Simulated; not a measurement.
**Single-point calculation, with input and output: MoS$_{2}$**

- system: MoS$_{2}$ (slab, 15 atoms in the cell)
- method: DFT PBEsol, scalar-relativistic, plane waves, PAW, no spin polarisation

The structure derives from an entry of the Crystallography Open Database. It belongs to a series of runs on one base structure; here: (0 0 1) slab cut from the bulk.

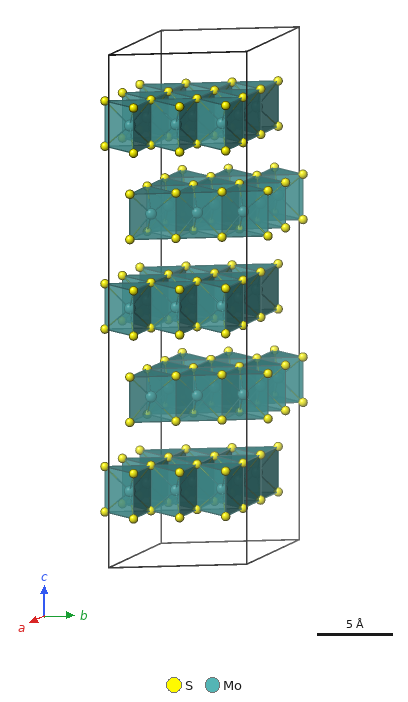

The structure as given in the input (polyhedral view of the 3 × 3 repeat of the cell, with the vacuum cut short, seen slightly off an axis; polyhedra are completed across the faces of the cell). An atom can appear more than once, as a periodic image.

### Input
```yaml
crystal:
  lattice:
    - [3.1414322221, 0.0, 0.0]
    - [-1.570716111, 2.7205601086, 0.0]
    - [0.0, 0.0, 43.2758314468]
  atoms:
    - { symbol: S, position: [0.3333333333, 0.6666666667, 0.1733068955] }
    - { symbol: Mo, position: [0.6666666667, 0.3333333333, 0.2093338485] }
    - { symbol: S, position: [0.3333333333, 0.6666666667, 0.2453608015] }
    - { symbol: S, position: [0.6666666667, 0.3333333333, 0.3186399713] }
    - { symbol: Mo, position: [0.3333333333, 0.6666666667, 0.3546669243] }
    - { symbol: S, position: [0.6666666667, 0.3333333333, 0.3906938773] }
    - { symbol: S, position: [0.3333333333, 0.6666666667, 0.463973047] }
    - { symbol: Mo, position: [0.6666666667, 0.3333333333, 0.5] }
    - { symbol: S, position: [0.3333333333, 0.6666666667, 0.536026953] }
    - { symbol: S, position: [0.6666666667, 0.3333333333, 0.6093061227] }
    - { symbol: Mo, position: [0.3333333333, 0.6666666667, 0.6453330757] }
    - { symbol: S, position: [0.6666666667, 0.3333333333, 0.6813600287] }
    - { symbol: S, position: [0.3333333333, 0.6666666667, 0.7546391985] }
    - { symbol: Mo, position: [0.6666666667, 0.3333333333, 0.7906661515] }
    - { symbol: S, position: [0.3333333333, 0.6666666667, 0.8266931045] }
basis:
  ecutwfc: 420
kpoints:
  mp_grid: { grid: [9, 9, 1] }
hamiltonian:
  xc: pbesol
scf:
  occupations: { method: gaussian, width: 0.05 }
output:
  forces: true
  stress: true
  eigenvalues: true
  write_density: true
  write_potential: true
  elf: true
  volumetric_format: npy
efield:
  axis: 3
  dipole_correction: true
  ramp_width: 0.04
```

Hardware: 2 threads of AMD EPYC (Zen 3), 144 GiB of memory available, shared host.

Launched with:
```bash
dft run input.yaml --threads 2 --pin off --max-ram 5120MiB --backend cpu --events-out ev --progress --plain --runs-dir out
```

### Output
```
Engine: dft, x86_64-unknown-linux-gnu
Pseudopotentials: kind: paw
Pseudopotential: S, paw, valence charge 6, recommended cutoff 420 eV (normal), S.paw
Pseudopotential: Mo, paw, valence charge 14, recommended cutoff 420 eV (normal), Mo.paw
Functional definition: PBEsol
  exchange = pbesol_x
  correlation = pbesol_c
Crystal: 15 atoms, lattice volume = 369.855 Å³
Basis set: ecut = 420 eV, 7153 PW (Γ), exchange–correlation on 48×48×600 points (8 copies of the dense FFT grid, shifted against one another)
Bands: 80, of which v1, the nominal top of the filled ones, is band 65 counted from 1 (64 counted from 0)
Symmetry: 6 space group operations
k-points: 12 of 81 (time reversal used)
Non-local potential: S, projectors of the file, l = 0: 2, l = 1: 2, l = 2: 2
Non-local potential: Mo, projectors of the file, l = 0: 3, l = 1: 2, l = 2: 2, l = 3: 1
PAW form: soft (Blöchl's): semilocal exchange-correlation on the pseudo side does not see the compensation charge
PAW frozen core: S, regenerated for the run's functional, and the local potential with it (the file was generated under x = pbe(κ = 0.804, μ = 0.2195149727645171), c = pbe(β = 0.06672455060314922))
PAW frozen core: Mo, regenerated for the run's functional, and the local potential with it (the file was generated under x = pbe(κ = 0.804, μ = 0.2195149727645171), c = pbe(β = 0.06672455060314922))
PAW one-centre angular grid: S, 110 points (default); XC on 64 Gauss nodes
PAW one-centre angular grid: Mo, 590 points (default); XC on 64 Gauss nodes
Initial density: superposition of atomic densities (neutral atoms: chi_scale 0, normalization atom), corrected by the library's trained network
Initial wavefunctions: pseudopotential atomic-orbital guess
Functional: x = pbesol(κ = 0.804, μ = 0.12345679012345678), c = pbesol(β = 0.046)
SCF iter   1: F=—  HF=-33350.819693 eV  |F-HF|=—  |Δ(HF+E_count)|=         —  Δρ=6.02e-3  dr2=1.87e-1  ethr=1.77e-3  p=0.000 e·Å  D=1.11e-13 V/Å  ΔV_dip=-0.00 eV  dr2_dipole=4.18e-8  V_vac-E_F(+/−)=4.81/4.81 eV  ⟨swp⟩=7.7  Hψ=4468  notcnv=0
efield: sawtooth ramp at fractional position 0.9800 (placed from the atoms, in the widest stretch of the axis that holds none; the zero of the levels goes with the place), width 0.0400; the density the first Hamiltonian is built on has a dipole p = 0.000 e·Å; the dipole correction subtracts the counter field D = 1.11e-13 V/Å, which shifts the + side's vacuum level by -0.00 eV against the − side's; the planar-averaged density in the ramp window peaks in size at 6.1e-5 e/Å³
preconditioner: auto → Resta (q_TF=auto, 2.292 Å⁻¹)  ε∞=6.5  [insulator: Δε(μ)=1.066 eV  Ē_g=7.826 eV  σ=0.050 eV  W_gap=1.00  n_scr=30 (ndim 8)  ℏωp=18.3 eV  f_vac=0.277  D(μ)=0.00/eV (n_scr^D=0)  ε∞_Penn≈6.5  vacuum switching on, ρ_ref=4.4e-3 e/Å³]
SCF iter   2: F=—  HF=-33350.819187 eV  |F-HF|=—  |Δ(HF+E_count)|=   5.06e-4  Δρ=3.22e-3  dr2=2.60e-2  ethr=1.44e-4  p=0.000 e·Å  D=1.46e-5 V/Å  ΔV_dip=-0.00 eV  dr2_dipole=3.03e-8  V_vac-E_F(+/−)=4.91/4.91 eV  ⟨swp⟩=2.2  Hψ=1548  notcnv=0  defer=84
SCF iter   3: F=—  HF=-33350.822117 eV  |F-HF|=—  |Δ(HF+E_count)|=   2.93e-3  Δρ=1.71e-3  dr2=6.53e-3  ethr=2.00e-5  p=-0.000 e·Å  D=-1.24e-6 V/Å  ΔV_dip=0.00 eV  dr2_dipole=2.37e-9  V_vac-E_F(+/−)=4.87/4.87 eV  ⟨swp⟩=2.1  Hψ=1324  notcnv=0  defer=84
SCF iter   4: F=—  HF=-33350.824266 eV  |F-HF|=—  |Δ(HF+E_count)|=   2.15e-3  Δρ=3.42e-4  dr2=1.08e-3  ethr=5.03e-6  p=0.000 e·Å  D=5.75e-8 V/Å  ΔV_dip=-0.00 eV  dr2_dipole=1.19e-9  V_vac-E_F(+/−)=4.85/4.85 eV  ⟨swp⟩=2.1  Hψ=1410  notcnv=0  defer=84
SCF iter   5: F=—  HF=-33350.824221 eV  |F-HF|=—  |Δ(HF+E_count)|=   4.41e-5  Δρ=1.32e-4  dr2=1.02e-4  ethr=8.34e-7  p=-0.000 e·Å  D=-2.01e-6 V/Å  ΔV_dip=0.00 eV  dr2_dipole=3.28e-11  V_vac-E_F(+/−)=4.86/4.86 eV  ⟨swp⟩=2.4  Hψ=1407  notcnv=0  defer=84
SCF iter   6: F=—  HF=-33350.824240 eV  |F-HF|=—  |Δ(HF+E_count)|=   1.85e-5  Δρ=3.67e-5  dr2=9.74e-6  ethr=7.85e-8  p=-0.000 e·Å  D=-1.28e-6 V/Å  ΔV_dip=0.00 eV  dr2_dipole=2.29e-10  V_vac-E_F(+/−)=4.85/4.85 eV  ⟨swp⟩=2.0  Hψ=1369  notcnv=0  defer=84
SCF iter   7: F=—  HF=-33350.823814 eV  |F-HF|=—  |Δ(HF+E_count)|=   4.25e-4  Δρ=1.28e-5  dr2=2.79e-6  ethr=7.49e-9  p=0.000 e·Å  D=1.66e-6 V/Å  ΔV_dip=-0.00 eV  dr2_dipole=1.12e-9  V_vac-E_F(+/−)=4.85/4.85 eV  ⟨swp⟩=2.1  Hψ=1417  notcnv=0  defer=87
SCF iter   8: F=—  HF=-33350.823815 eV  |F-HF|=—  |Δ(HF+E_count)|=   4.08e-7  Δρ=1.16e-5  dr2=1.97e-6  ethr=2.14e-9  p=-0.000 e·Å  D=-2.92e-6 V/Å  ΔV_dip=0.00 eV  dr2_dipole=1.97e-9  V_vac-E_F(+/−)=4.85/4.85 eV  ⟨swp⟩=2.0  Hψ=1301  notcnv=0  defer=87
SCF iter   9: F=—  HF=-33350.823815 eV  |F-HF|=—  |Δ(HF+E_count)|=   1.66e-7  Δρ=4.19e-6  dr2=1.68e-7  ethr=1.51e-9  p=-0.000 e·Å  D=-1.76e-8 V/Å  ΔV_dip=0.00 eV  dr2_dipole=2.45e-11  V_vac-E_F(+/−)=4.85/4.85 eV  ⟨swp⟩=2.0  Hψ=1238  notcnv=0  defer=87
SCF iter  10: F=-33350.823815 eV  HF=-33350.823815 eV  |F-HF|=6.90e-8  |Δ(HF+E_count)|=   2.33e-8  Δρ=2.65e-6  dr2=8.37e-8  ethr=7.69e-11  p=0.000 e·Å  D=6.43e-8 V/Å  ΔV_dip=-0.00 eV  dr2_dipole=1.12e-11  V_vac-E_F(+/−)=4.85/4.85 eV  ⟨swp⟩=17.1  Hψ=8391  notcnv=0
SCF 1 converged in 10 iterations: F = -33350.823815 eV  dr2 = 8.37e-8
  greatest PAW one-centre occupation: 0.999 electrons in one spin orbital (limit 2), on the Mo atom at site 4 (counted from 0), in its partial waves of l = 0
```

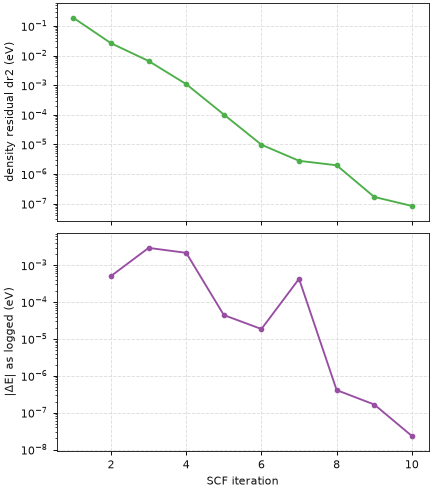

Convergence of the self-consistent field: density residual dr2 and size of the energy change against the SCF iteration. The residual falls at every step.

```
WARN: The output density's exchange-correlation potential varies sharply where the density is thin. Do not read a vacuum level from v_tot or v_xc, or from such a field of the output density. On a cell that repeats whose density bears no net charge and no dipole along the vacuum's axis use v_es (v_loc + v_h of the components); under efield.dipole_correction with no amplitude use v_es + v_field, which holds any external_charges[].barrier, or the levels of the report's work_function block, which leave it out; under a non-zero efield.amplitude the vacuum is tilted and has no level; on a cell that repeats and bears such a dipole with no correction it is tilted too, and efield.dipole_correction with no amplitude gives each side of its ramp a level where efield: is served; in a cell that repeats whose density bears a net charge (total_charge, or a fill off its count) it is curved and has none; of a slab under crystal.periodic whose density bears no net charge use v_es, which has a level on each side, short of where the two are joined; of another it falls or rises all the way out and has none; of a slab beside external_charges read slab_vacuum_level instead, which it has where they leave it neutral. The grid or the basis barely resolves most such structure, and the values can differ between equally converged runs; as a rule a tighter scf.convergence.dr2_threshold does not remove it. Where the density itself ripples (under the LDA too) a higher basis.ecutwfc lessens it. The files hold the spikes' plane waves up to the density's cutoff. Files: v_tot_of_output_density and the like, and their columns of v_z.tsv (output.write_potential); v_xc_of_output_density and the like, and their columns of v_comp_z.tsv (output.write_potential_components). Measured: with its Gaussian average of σ = 0.25 Å subtracted twice, the exchange-correlation potential is over 0.1 eV at 3 of the grid points where the equally averaged density (valence and model cores) is under 1e-3 e/Å³, and 0.139 eV at the most among them, at an averaged density of 2.8e-9 e/Å³. See output.write_potential in the manual, Limitations
SCF converged after 10 iterations
Free energy (F): -33350.823815 eV
Harris-Foulkes:  -33350.823815 eV  (|F-HF|=6.90e-8)
Internal energy: -33350.823815 eV  (E = F + TS)
E sigma→0 (E₀):  -33350.823815 eV
Fermi energy:    6.803725 eV
Dipole field:    D = -0.000003 V/Å  (p = -0.000007 e·Å, saw-weighted, corrected)
Work function:   Φ+ = 4.8444 eV   Φ− = 4.8443 eV
Levels:          The Fermi level and band energies are counted from a zero that moves with the ramp; work functions are not
--- Per-component energies (eV) ---
  E_band       = -1370.648128
  E_kinetic    = 3283.210383
  E_local      = -112914.754222  (includes V_loc(G=0)·N_el)
  E_nonlocal   = 1007.120961
  E_hartree    = 55025.566103
  E_xc         = -1878.958703
  E_vxc        = -2023.598172  (∫ρ·V_xc dr)
  E_paw        = -21559.578972  (= ΣΔE_a)
  E_vpaw       = -773.698124  (= ΣTr[D̂ρ^β])
  E_aug_tail   = 0.000151  (compensation charges beyond the density's cutoff)
  E_efield     = 0.000000  (sawtooth field / dipole correction)
  E_vefield    = 0.000000  (∫n·V_field dr)
  E_ewald      = 43684.904494
  E_core_change = 1.665990  (= ΣΔE_core)
  E_smearing   = -0.000000  (= −TS)
  E_closure    = 0.000000  (closes the sum)
  Σ components = -33350.823815   (vs F -33350.823815, Δ=0.00e0)
--- Forces (eV/Å), atoms counted from 1 ---
  atom   1  S     -0.00000000    -0.00000000     0.02128513
  atom   2  Mo    -0.00000000    -0.00000000    -0.02233449
  atom   3  S     -0.00000000    -0.00000000     0.00132487
  atom   4  S      0.00000000     0.00000000     0.00037963
  atom   5  Mo     0.00000000     0.00000000    -0.00013129
  atom   6  S      0.00000000     0.00000000    -0.00074271
  atom   7  S     -0.00000000    -0.00000000     0.00074076
  atom   8  Mo    -0.00000000    -0.00000000     0.00000052
  atom   9  S     -0.00000000    -0.00000000    -0.00074070
  atom  10  S      0.00000000     0.00000000     0.00074099
  atom  11  Mo     0.00000000     0.00000000     0.00013295
  atom  12  S      0.00000000     0.00000000    -0.00037854
  atom  13  S     -0.00000000    -0.00000000    -0.00133249
  atom  14  Mo    -0.00000000    -0.00000000     0.02233850
  atom  15  S     -0.00000000    -0.00000000    -0.02127924
  max |Σ_I F_I| component: 3.89e-6 eV/Å
--- Stress (GPa, compression-positive) ---
       -0.024312      -0.000000       0.000000
       -0.000000      -0.024312       0.000000
        0.000000       0.000000      -0.029373
  P = ⅓ Tr σ = -0.0260 GPa (-0.260 kbar)
--- Band table (eV; the first three rows and the last of 12) ---
  k-point 0: bands = ["-55.0249", "-55.0247", "-55.0247", "-55.0233", "-55.0233", "-29.2315", "-29.2314", "-29.2314", "-29.2300", "-29.2299", "-28.9668", "-28.9668", "-28.9667", "-28.9667", "-28.9667", "-28.9667", "-28.9649", "-28.9649", "-28.9649", "-28.9649", "-8.6523", "-8.6151", "-8.5632", "-8.5105", "-8.4726", "-7.3517", "-7.2796", "-7.1892", "-7.1062", "-7.0497", "-0.5053", "-0.3593", "-0.1495", "0.0747", "0.2485", "3.0039", "3.0553", "3.0553", "3.0578", "3.0578", "3.0608", "3.0608", "3.0641", "3.0641", "3.0644", "3.0644", "3.3165", "3.7473", "4.2024", "4.2024", "4.2097", "4.2097", "4.2187", "4.2187", "4.2263", "4.2263", "4.2271", "4.2304", "4.2304", "4.6940", "5.2641", "5.6021", "5.8980", "6.1095", "6.2337", "8.5527", "8.5527", "8.5562", "8.5562", "8.5624", "8.5624", "8.5696", "8.5696", "8.5722", "8.5722", "8.7807", "8.7807", "8.8084", "8.8084", "8.8421"]
  k-point 1: bands = ["-55.0196", "-55.0195", "-55.0194", "-55.0181", "-55.0180", "-29.2212", "-29.2211", "-29.2211", "-29.2197", "-29.2196", "-29.0188", "-29.0187", "-29.0187", "-29.0169", "-29.0169", "-28.9786", "-28.9784", "-28.9784", "-28.9766", "-28.9766", "-8.4585", "-8.4219", "-8.3706", "-8.3183", "-8.2806", "-7.2641", "-7.1952", "-7.1095", "-7.0314", "-6.9784", "-0.2907", "-0.1486", "0.0576", "0.2808", "0.4563", "2.6133", "2.6444", "2.6511", "2.6533", "2.6644", "2.6685", "2.8635", "3.1334", "3.2532", "3.2572", "3.2621", "3.2664", "3.2676", "3.3471", "3.4656", "3.9078", "3.9163", "3.9268", "3.9358", "3.9408", "4.3570", "4.4119", "4.5290", "4.7333", "5.0186", "5.2658", "5.5472", "5.7433", "5.8707", "5.9397", "8.3091", "8.3254", "8.3373", "8.3399", "8.3624", "8.3624", "8.4405", "8.4677", "8.5057", "8.5363", "8.5543", "8.5816", "8.6200", "8.6599", "8.6902"]
  k-point 2: bands = ["-55.0062", "-55.0061", "-55.0061", "-55.0047", "-55.0047", "-29.1950", "-29.1949", "-29.1949", "-29.1935", "-29.1935", "-29.1487", "-29.1485", "-29.1485", "-29.1467", "-29.1467", "-29.0082", "-29.0081", "-29.0081", "-29.0063", "-29.0062", "-7.9284", "-7.8943", "-7.8460", "-7.7961", "-7.7599", "-7.0248", "-6.9654", "-6.8935", "-6.8295", "-6.7868", "0.1616", "0.2800", "0.4534", "0.6436", "0.7934", "1.8534", "1.8577", "1.8752", "1.8776", "1.9858", "2.0076", "2.1541", "2.2969", "2.3983", "2.4514", "3.3123", "3.3221", "3.3348", "3.3463", "3.3534", "3.7677", "3.7767", "3.7874", "3.7960", "3.8007", "4.1819", "4.2699", "4.4153", "4.5994", "4.7803", "4.9906", "5.0669", "5.1126", "5.1304", "5.1343", "7.6454", "7.7556", "7.9139", "8.0906", "8.1511", "8.1826", "8.2256", "8.2625", "8.2681", "8.2985", "8.4228", "8.5610", "8.6813", "8.7770", "8.8395"]
  k-point 11: bands = ["-54.9739", "-54.9738", "-54.9738", "-54.9724", "-54.9724", "-29.2923", "-29.2922", "-29.2922", "-29.2903", "-29.2903", "-29.2424", "-29.2423", "-29.2423", "-29.2404", "-29.2404", "-29.1317", "-29.1316", "-29.1316", "-29.1302", "-29.1302", "-6.2418", "-6.2417", "-6.2417", "-6.2343", "-6.2343", "-6.2197", "-6.2196", "-6.2196", "-6.2078", "-6.2078", "0.0259", "0.0497", "0.0820", "0.1134", "0.1351", "0.9044", "0.9071", "0.9138", "0.9338", "0.9357", "1.3792", "1.4217", "1.4754", "1.5248", "1.5581", "1.9964", "2.0002", "2.0720", "2.0774", "2.1210", "2.6214", "2.6483", "2.7219", "2.7706", "2.8048", "3.4835", "3.5083", "3.5244", "3.5688", "3.5745", "5.6063", "5.6322", "5.6682", "5.7045", "5.7306", "7.4804", "7.4805", "7.4809", "7.4836", "7.4837", "8.3001", "8.4589", "8.6817", "8.9146", "9.0928", "9.3213", "9.3254", "9.3394", "9.3602", "9.3652"]
```

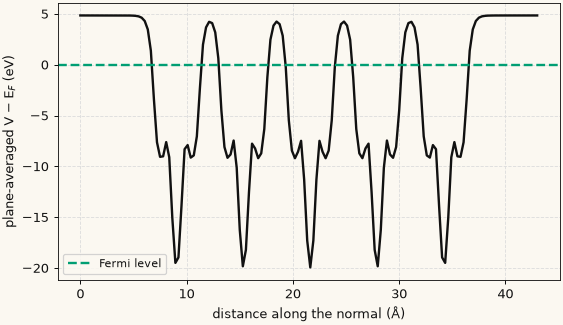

Plane average of the electrostatic potential energy of an electron across the cell, from the Fermi level. The vacuum level lies 4.84 eV above the Fermi level.

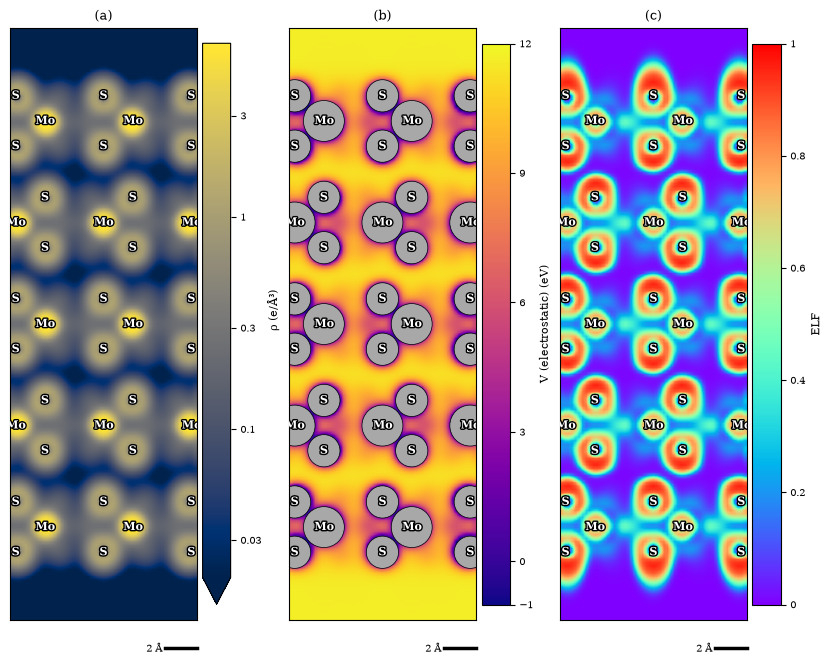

(a) valence pseudo-density; (b) electrostatic potential energy of an electron; (c) ELF on the (110) plane of the calculation cell, a cut from vacuum to vacuum. Grey discs, where drawn, cover atomic cores. The section cuts through S and Mo sites. Mo–S (2.39 Å): the density is about 0.62 e/Å³ at the midpoint; the ELF is about 0.45 at the midpoint. The density dies away to nearly zero in the vacuum. The strong features right at Mo lie inside the PAW spheres (semicore, d or f shells) and say nothing about bonding. The fields are those of the smooth PAW valence density.

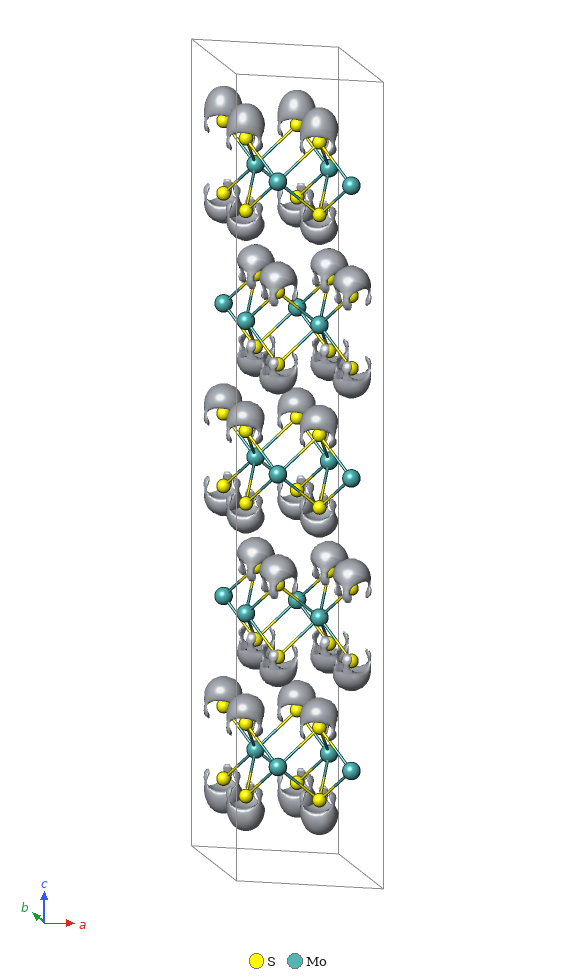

Isosurface of the ELF at 0.85 (grey), seen slightly off an axis. Only the valence region is drawn (cores and ρ < 0.01 e/Å³ removed). Sticks mark near contacts. Along the contacts the grid gives the following. Mo–S (2.39 Å): the ELF is about 0.45 at the midpoint.

### Summary

- outcome: converged
- electrons treated: 130
- free energy: −33350.8238 eV
- vacuum level above the Fermi level, top face: 4.84 eV
- vacuum level above the Fermi level, bottom face: 4.84 eV
- Fermi energy: 6.804 eV
- gap on the k-point mesh: 1.15 eV
- vacuum level above the Fermi level (upper face): 4.84 eV
- largest force (length of the vector): 0.022 eV/Å
- wall time: 30 s (CPU time 58 s)
- peak memory: 0.83 GiB

### Notes

Warnings of the run: the exchange-correlation potential is rough where the density is thin.
